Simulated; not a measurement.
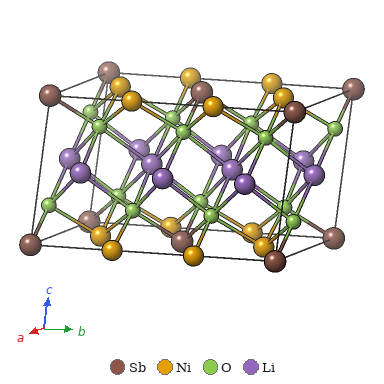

System: Li₃Ni₂SbO₆, space group C2/m (No. 12). The picture shows the conventional cell.

Starting cell:
```
CELL_PARAMETERS angstrom
2.59140 -4.48390 0.00000
2.59140 4.48390 0.00000
-1.73825 0.00000 4.85607
ATOMIC_POSITIONS crystal
Sb 0.00000 0.00000 0.00000
Ni 0.33370 0.66630 0.00000
Ni 0.66630 0.33370 0.00000
O 0.40830 0.08730 0.22830
O 0.91270 0.59170 0.77170
O 0.59170 0.91270 0.77170
O 0.08730 0.40830 0.22830
O 0.23680 0.23680 0.77100
O 0.76320 0.76320 0.22900
Li 0.50000 0.50000 0.50000
Li 0.16400 0.83600 0.50000
Li 0.83600 0.16400 0.50000
```

Computed with an electronic-structure code: plane-wave DFT, collinear spins; energies at scaled volumes of the given cell, shape and fractions fixed, counted from the fit's minimum, third-order Birch-Murnaghan fit. Level: PBE, collinear spin.

- k mesh: 6×6×6
- occupations: Fermi–Dirac
- smearing width: 0.05 eV
- potentials: built-in PAW
- wave cutoff: 420 eV
- density cutoff: 1680 eV

Predict the energy and pressure against volume. The volume takes the values 8.8400, 9.0281, 9.2162, 9.4042, 9.5923, 9.7804, 9.9685 Å³/atom.

A third-order Birch–Murnaghan fit gives V0 = 9.74 Å³/atom, B0 = 152 GPa and B′ = 4.5. The energy is 46.74 meV/atom at volume 8.8400 Å³/atom and 2.48 meV/atom at 9.9685 Å³/atom; the lowest computed point is at volume 9.7804 Å³/atom (0.08 meV/atom). The pressure falls from 18.23 GPa at volume 8.8400 Å³/atom to −3.36 GPa at 9.9685 Å³/atom, and changes sign near 9.74 Å³/atom.

```json
{"volume (Å³/atom)": "8.8400", "energy (meV/atom)": "46.74", "pressure (GPa)": "18.23"}
{"volume (Å³/atom)": "9.0281", "energy (meV/atom)": "28.11", "pressure (GPa)": "13.60"}
{"volume (Å³/atom)": "9.2162", "energy (meV/atom)": "14.61", "pressure (GPa)": "9.45"}
{"volume (Å³/atom)": "9.4042", "energy (meV/atom)": "5.76", "pressure (GPa)": "5.71"}
{"volume (Å³/atom)": "9.5923", "energy (meV/atom)": "1.06", "pressure (GPa)": "2.36"}
{"volume (Å³/atom)": "9.7804", "energy (meV/atom)": "0.08", "pressure (GPa)": "-0.66"}
{"volume (Å³/atom)": "9.9685", "energy (meV/atom)": "2.48", "pressure (GPa)": "-3.36"}
```

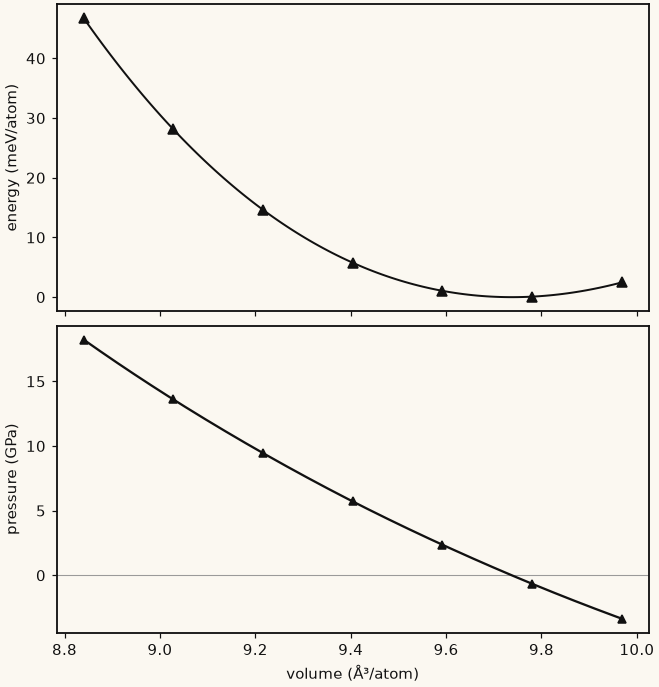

Keep in mind: the atomic fractions, and in a volume scan the shape, are frozen while scaling, which makes layered, chain and framework solids too stiff.

The PBE equation of state behind this (12 atoms in its input) took 2.6 min on 4 threads of Arm Neoverse V2. The host was shared, so the time is rough. The program was a development build.
